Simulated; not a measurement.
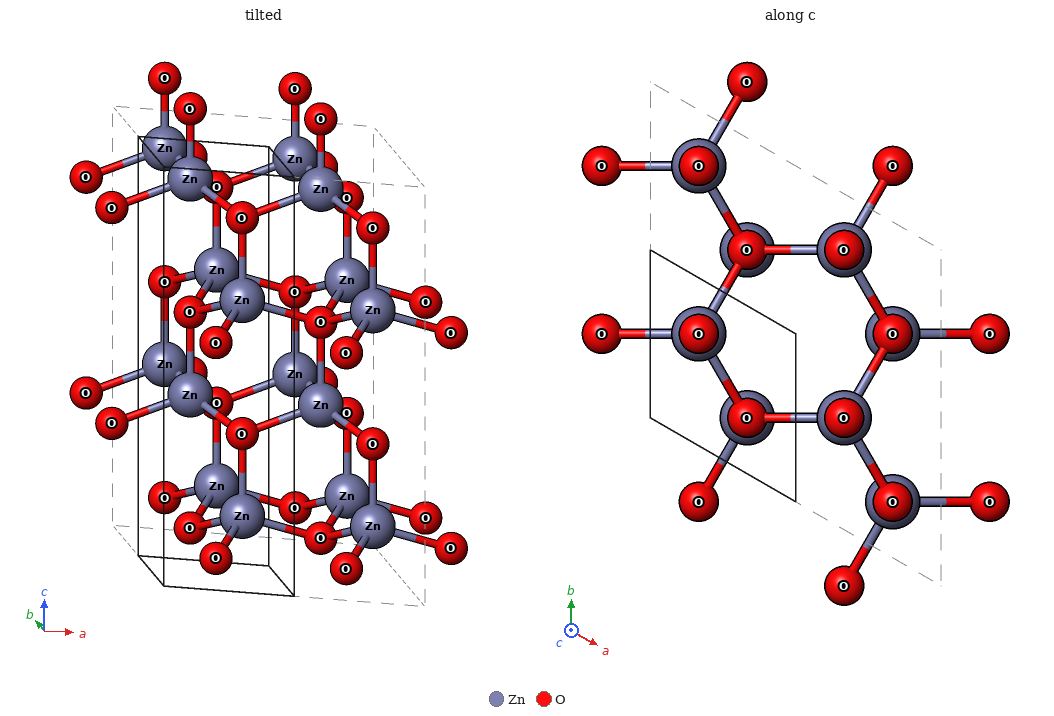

Structure drawing (ball-and-stick), viewed slightly off an axis and along the c axis. Solid lines give the conventional unit cell, repeated here 2×2×1 times. A few atoms beyond the faces are included.

ZnO, space group P3m1 (No. 156), a = 3.25 Å, b = 3.25 Å, c = 10.11 Å, α = 90.00°, β = 90.00°, γ = 120.00°.

Results below were computed with DFT r2SCAN, scalar-relativistic, plane waves, PAW; the settings were a 500 eV plane-wave basis, k-points about 0.25 Å⁻¹ apart, Gaussian smearing of 0.05 eV, no spin polarisation.

> What is the electronic character?

A semiconductor at this level, with a gap of 1.10 eV on the k-mesh (the true edges may lie between mesh points, so the gap can be somewhat smaller).

> What pressure does the calculation give for this cell?

The computed pressure is 6.5 GPa (compressed: it would expand). The stress isn't hydrostatic: its largest component is 17.7 GPa in size.

The cell started as a measured structure from the Crystallography Open Database. The crystal was then opened or pressed together across a cut. It was the input of a calculation with the program.

At this level of theory the run's own cell isn't at rest (compressed, at 7 GPa and forces up to 5.8 eV/Å), so its distances can differ from those at equilibrium, the more so the softer the solid.

Time and hardware: the r2SCAN single point behind this (8 atoms in its input) took 10 s (wall time) on 2 threads of virtual AMD Turin (Zen 5), with a peak memory of 0.58 GiB. Command: `dft run input.yaml --threads 2 --pin off --max-ram 5120MiB --backend cpu --events-out ev --progress --plain --runs-dir out`. The host was shared, so the time is rough. The program was a development build.
